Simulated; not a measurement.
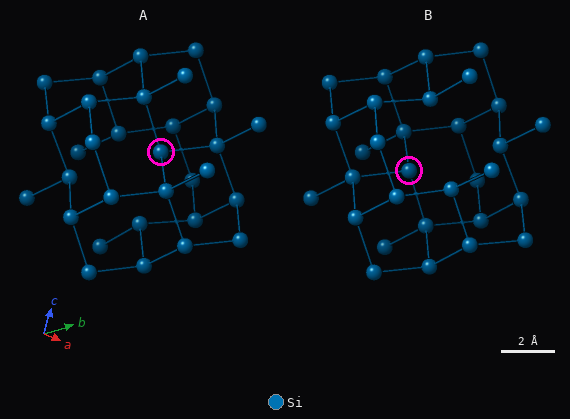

The two relaxed end points of a path for a defect cell of composition Si (53 atoms in the cell). Style: ball-and-stick. Shown: the atoms within 5.3 Å of the middle of the path, slightly off an axis. The moving atom is ringed, with any periodic copies. Bonds to atoms that aren't drawn are left out.

These are results of DFT PBE, scalar-relativistic, plane waves, PAW, not measurements.

Run with plane-wave cutoff 420 eV; k-point mesh 2 × 2 × 2; Gaussian smearing 0.02 eV; 5 movable images; climbing image.

**Predict the minimum-energy path and its barrier.**

The two ends have the same energy, and the highest point, image 3, lies 0.42 eV above the start. A Si atom travels furthest, 2.13 Å from end to end, along [−1 −1 −1], on a straight line. At the highest image its nearest neighbour (Si) is 2.79 Å away, against 2.38 Å at the start, and the surrounding atoms stand up to 0.14 Å off the mean of their end positions. Breaking: 3 Si–Si (2.38 → 3.67 Å). Forming: 3 Si–Si (3.67 → 2.38 Å). The band converged in 4 iterations. The largest component of the band force went from 0.6 to 0.037 eV/Å. The climbing image converged on the top of the path. Its curvatures weren't checked.

Energies of the converged images:

```json
{"image": "0", "path (Å)": "0.00", "E (eV)": "0.000"}
{"image": "1", "path (Å)": "0.40", "E (eV)": "0.063"}
{"image": "2", "path (Å)": "0.81", "E (eV)": "0.259"}
{"image": "3", "path (Å)": "1.21", "E (eV)": "0.418"}
{"image": "4", "path (Å)": "1.62", "E (eV)": "0.259"}
{"image": "5", "path (Å)": "2.02", "E (eV)": "0.063"}
{"image": "6", "path (Å)": "2.43", "E (eV)": "0.000"}
```

The geometry at the top of the path:

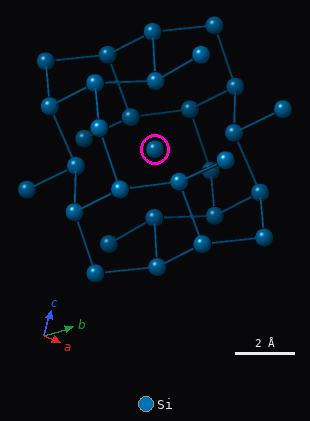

Timing: the PBE path search behind this (53 atoms in its input) took 10 min (wall time) on 8 threads of Intel Xeon at 2.5 GHz (Skylake/Cascade Lake), with a peak memory of 12 GiB. The command was `dft run input.yaml --threads 8 --pin off --max-ram 20480MiB --backend cpu --events-out ev --progress --plain --runs-dir out`. The host was shared with other jobs. The program was a development build.
